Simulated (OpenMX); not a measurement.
# Energy of SnSb along an even scaling of the cell

System: SnSb (R-3m, 2 atoms in the cell).
Method: Kohn-Sham DFT of a periodic cell, PBE, OpenMX 2013 PBE set, no spin polarisation (OpenMX 3.8.5).

The 7 runs differ only in the geometry, by an even scaling of the cell at fixed fractional positions. The structure derives from an entry of the Crystallography Open Database.

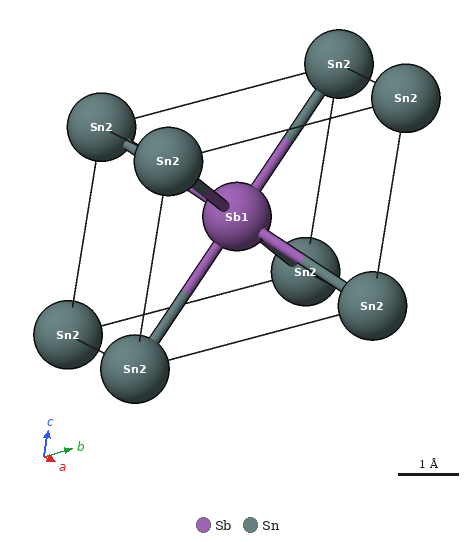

Figure 1. The structure of run 4 (ball-and-stick view of the reduced cell, seen slightly off an axis; atoms are numbered from 1 in the order of the input).

**Input of run 4**
```
System.CurrrentDirectory             ./
System.Name                          SnSb
DATA.PATH                            ./DFT_DATA13
level.of.stdout                      1
level.of.fileout                     1
Species.Number                       2
<Definition.of.Atomic.Species
  Sb  Sb7.0-s3p2d2f1         Sb_PBE13
  Sn  Sn7.0-s3p2d2f1         Sn_PBE13
Definition.of.Atomic.Species>

Atoms.Number                         2
Atoms.SpeciesAndCoordinates.Unit     FRAC
<Atoms.SpeciesAndCoordinates
    1  Sb    0.5000000000    0.5000000000    0.5000000000   7.500  7.500
    2  Sn    0.0000000000    0.0000000000    0.0000000000   7.000  7.000
Atoms.SpeciesAndCoordinates>

Atoms.UnitVectors.Unit               Ang
<Atoms.UnitVectors
     2.1534146819    1.2432745463    3.5737473948
    -2.1534146819    1.2432745463    3.5737473948
     0.0000000000   -2.4865490925    3.5737473948
Atoms.UnitVectors>

scf.XcType                           GGA-PBE
scf.SpinPolarization                 off
scf.ElectronicTemperature            580.226
scf.energycutoff                     500.0
scf.maxIter                          100
scf.EigenvalueSolver                 band
scf.Kgrid                            9 9 9
scf.Mixing.Type                      rmm-diisk
scf.Init.Mixing.Weight               0.05
scf.Min.Mixing.Weight                0.001
scf.Max.Mixing.Weight                0.3
scf.Mixing.History                   25
scf.Mixing.StartPulay                8
scf.criterion                        1.0e-8
scf.stress.tensor                    on
MD.Type                              nomd
Band.dispersion                      on
Band.Nkpath                          9
<Band.kpath
   11   0.000000  0.000000  0.000000    0.500000  0.000000  0.000000  G L
    9   0.500000  0.000000  0.000000    0.500000  0.247352 -0.247352  L B1
    9   0.752648  0.500000  0.247352    0.500000  0.500000  0.500000  B Z
   11   0.500000  0.500000  0.500000    0.000000  0.000000  0.000000  Z G
   14   0.000000  0.000000  0.000000    0.373676  0.000000 -0.373676  G X
    5   0.626324  0.373676  0.000000    0.500000  0.500000  0.000000  Q F
    5   0.500000  0.500000  0.000000    0.626324  0.626324  0.247352  F P1
    8   0.626324  0.626324  0.247352    0.500000  0.500000  0.500000  P1 Z
    8   0.500000  0.000000  0.000000    0.752648  0.373676  0.373676  L P
Band.kpath>
```

Command:
```bash
openmx SnSb.dat -nt 1 > SnSb.std
```

Lattice vectors (Å) and fractional positions of run 4:
```
   2.153415    1.243275    3.573747
  -2.153415    1.243275    3.573747
   0.000000   -2.486549    3.573747
Sb  0.500000  0.500000  0.500000
Sn  0.000000  0.000000  0.000000
```

Run 2 has the same physical settings and fractional positions; its lattice vectors (Å) are:
```
   2.124311    1.226471    3.525448
  -2.124311    1.226471    3.525448
   0.000000   -2.452943    3.525448
```

**Results, with one run withheld**

```csv
run,volume per atom (Å³),"free energy per atom, from the lowest run given (meV)"
1,26.982,41.26
2,27.556,?
3,28.130,11.88
4,28.704,3.87
5,29.278,0.12
6,29.852,0.00
7,30.426,2.99
```

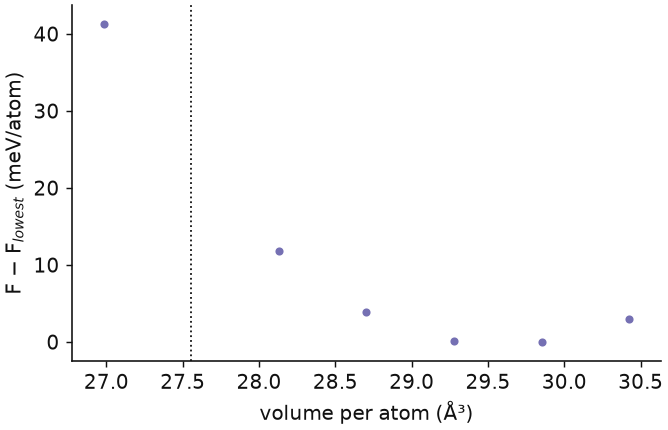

Figure 2. Free energy per atom of the runs given; the dotted line marks run 2.

What should run 2 give?

A cubic polynomial in V^(−2/3) (the Birch–Murnaghan form), fitted to the 6 runs given, misses them by at most 0.09 meV per atom. With x = V^(−2/3) − 0.10629 Å⁻², it reads F = 2.56 + 3345.5 x + 9.4316e+05 x² + 3.4973e+05 x³ (meV per atom). At run 2 it gives 24.09 meV per atom, and the run itself gives 23.76. The fit has its minimum at 29.596 Å³ per atom, where V d²F/dV² gives 49.5 GPa. Cell shape and fractional positions are held, so this is the stiffness under even scaling; the relaxed bulk modulus wasn't computed.

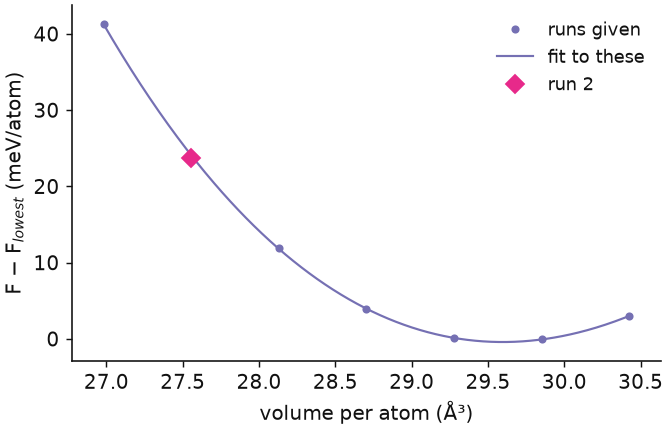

Figure 3. The fit and the withheld run.

**Some lines of the output (run 2)**
```
[...]
  Cell_Volume =    371.909741969032 (Bohr^3)
        Total energy (Hartree) at MD = 1
   kloop=0
   kloop=1
   kloop=364
```

Notes: With a small basis of atomic orbitals these values can differ much from converged plane-wave results.

Wall-clock times with 2 atoms in the input: PBE band structure, 1.8 min; PBE single point (6 runs), 1.7 to 2.2 min each. They ran on one thread of Arm Neoverse V2. This isn't a like-for-like benchmark. The hosts were shared with other jobs, which can slow a run.
